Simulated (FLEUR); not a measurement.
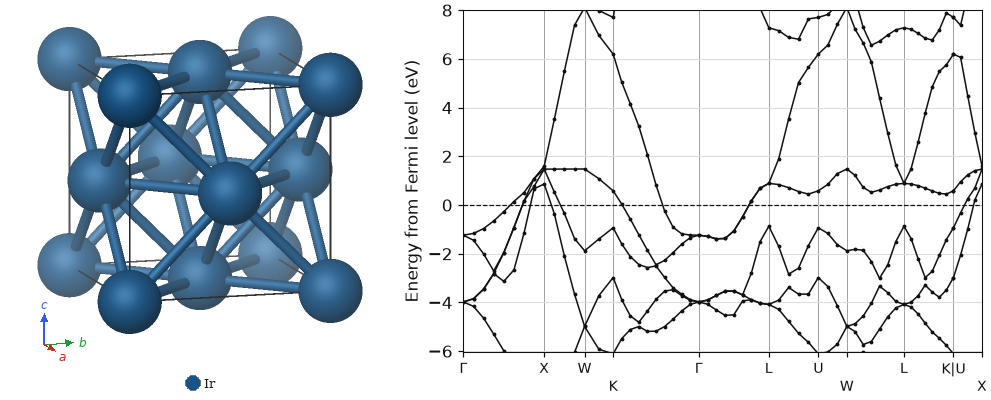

Band structure, beside the structure. Energies are counted from the Fermi level. The path has few k points, so lines between them are rough.

System: fcc Ir, space group Fm-3m, 1 atom in the primitive cell; cubic a = 3.831 Å.

Method: PBEsol, all-electron, no spin polarisation, no spin-orbit coupling, 12×12×12 k mesh, Fermi-Dirac smearing of 0.05 eV (FLEUR).

Is there a gap at the Fermi level?

Answer. A metal: bands cross the Fermi level along this path.

Which levels at U lie nearest to the Fermi level?

Answer. At U the nearest levels lie 0.93 eV below and 0.58 eV above the Fermi level.

Spin-orbit coupling is left out, which matters for Ir. Bands are joined in order of energy, so crossings between the computed points show as kinks or gaps.

Run time: the PBEsol band structure behind this needed 13 s on one thread of Arm Neoverse V2. Command: `inpgen -f crystal.txt -profile fastHighL; fleur_MPI; fleur_MPI (bands)`. The host was shared with other jobs, which can slow a run.
